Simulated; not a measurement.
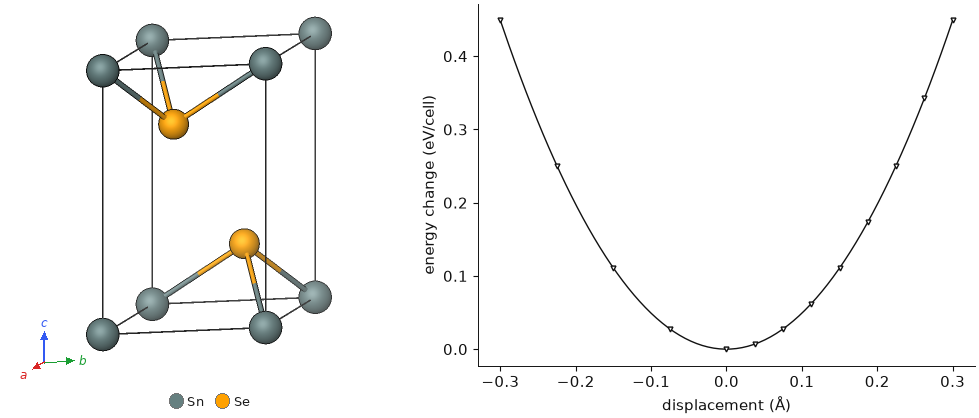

The picture above shows the energy change against displacement for SnSe₂, space group P-3m1 (No. 164). The cell is drawn beside the plot.

Starting cell:
```xyz
3
Lattice="3.8110 0.0000 0.0000 -1.9055 3.3004 0.0000 0.0000 0.0000 6.1370" Properties=species:S:1:pos:R:3 pbc="T T T"
Sn    0.0000    0.0000    0.0000
Se    0.0000    2.2003    1.5342
Se    1.9055    1.1001    4.6027
```

Computed with an electronic-structure code: all atoms of one element of a crystal moved along a line, all else fixed, by plane-wave density functional theory with PAW datasets, free energies less that of the undisturbed cell, pressure positive in compression; scalar-relativistic. Level: PBE, no spin polarisation.

```tsv
setting	value
wave cutoff	420 eV
k mesh	12×12×6
occupations	Gaussian
smearing width	0.05 eV
k shift	(0, 0, 0) (mesh steps)
start	as given
moved element	Sn
direction	(0.5774, 0.5774, 0.5774) (Cartesian unit vector)
```

The points at displacement −0.225, −0.075, 0.15 and 0.3 follow from computed ones by symmetry.

From this curve and the settings, what does the calculation give for the force along the direction (sum over moved atoms), pressure and gap on the k mesh at the same points?

The force along the direction (sum over moved atoms) falls from 3.04 eV/Å at displacement −0.3000 Å to −3.04 eV/Å at 0.3000 Å, and changes sign near 0.000 Å. The pressure goes from 7.570 GPa at displacement −0.3000 Å to 7.570 GPa at 0.3000 Å, not monotonically, with a low of 5.271 GPa at 0.0000 Å. The gap on the k mesh stays open and runs from 0.219 eV at displacement −0.3000 Å to 0.219 eV at 0.3000 Å, with its largest value, 0.709 eV, at 0.0000 Å.

| displacement (Å) | force along the direction (sum over moved atoms) (eV/Å) | pressure (GPa) | gap on the k mesh (eV) |
| --- | --- | --- | --- |
| −0.3000 | 3.04 | 7.570 | 0.219 |
| −0.2250 | 2.25 | 6.562 | 0.439 |
| −0.1500 | 1.48 | 5.845 | 0.656 |
| −0.0750 | 0.74 | 5.415 | 0.697 |
| 0.0000 | 0.00 | 5.271 | 0.709 |
| 0.0375 | −0.37 | 5.307 | 0.706 |
| 0.0750 | −0.74 | 5.415 | 0.697 |
| 0.1125 | −1.11 | 5.594 | 0.681 |
| 0.1500 | −1.48 | 5.845 | 0.656 |
| 0.1875 | −1.86 | 6.168 | 0.551 |
| 0.2250 | −2.25 | 6.562 | 0.439 |
| 0.2625 | −2.64 | 7.030 | 0.328 |
| 0.3000 | −3.04 | 7.570 | 0.219 |

Limits of the calculation: reference crystal is not relaxed.

Time and hardware: 9 of the runs behind this (PBE single point; inputs of 3 atoms) took 14 to 46 s of wall time each (median 33 s), on one thread of Arm Neoverse V1 or Intel Xeon 6975P-C (Granite Rapids). Launch command: `dft run input.yaml --threads 1 --pin off --max-ram 2560MiB --backend cpu --events-out ev --progress --plain --runs-dir out`. The hosts were shared, so the times are rough. The program was a development build.
